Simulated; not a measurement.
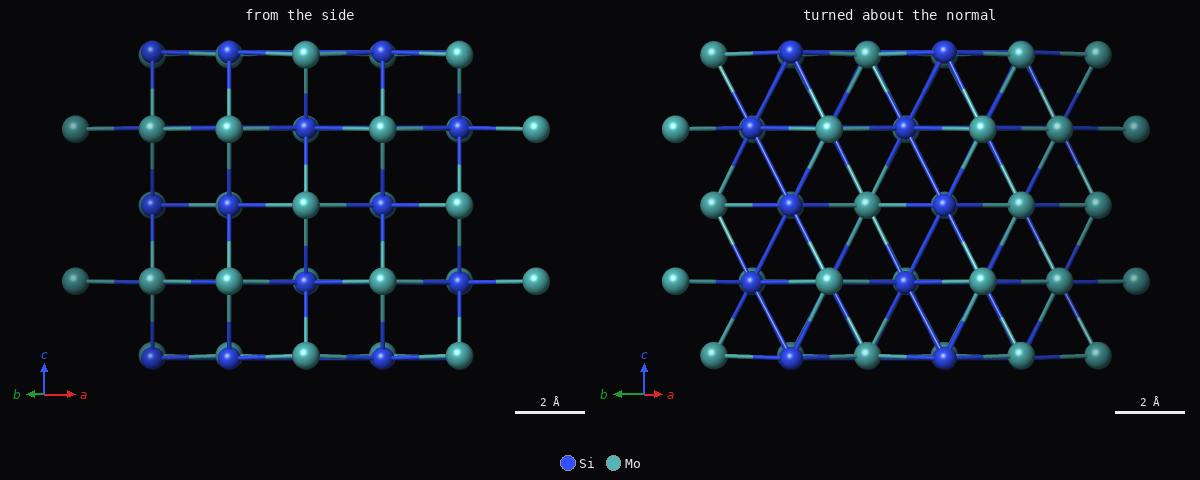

A ball-and-stick picture of a periodic slab, seen from the side and turned about the normal. The surface normal points up in side views; the vacuum is left out. 2×2 cells are drawn in the plane, with atoms at the edges repeated.

The cell holds 10 Si, 5 Mo. The slab was cut from bulk Si2Mo (I4/mmm).

Give the termination of both faces.

The top face ends in Mo and Si, the bottom face in Mo and Si. The two faces are alike.

What is the thickness of the slab?

About 9 Å from the lowest to the highest atom.

List the atomic planes from top to bottom.

Five planes: Si2Mo / Si2Mo / Si2Mo / Si2Mo / Si2Mo.

Which (hkl) is this?

(1 1 0).

The numbers come from DFT PBEsol, scalar-relativistic, plane waves, PAW, using 420 eV cutoff, Brillouin-zone sampling on a 9×9×1 mesh, Gaussian smearing of 0.1 eV, no spin polarisation.

State the work functions.

4.24 eV on both faces.

It derives from a structure based on an entry of the Crystallography Open Database, from which, or from its relaxed cell, a slab was cut. The atoms were relaxed in a fixed cell with the program, DFT PBEsol, scalar-relativistic, plane waves, PAW.

Cost: the PBEsol relaxation behind this (15 atoms in its input) took 2.4 min on 2 threads (processor not recorded). The program was a development build.
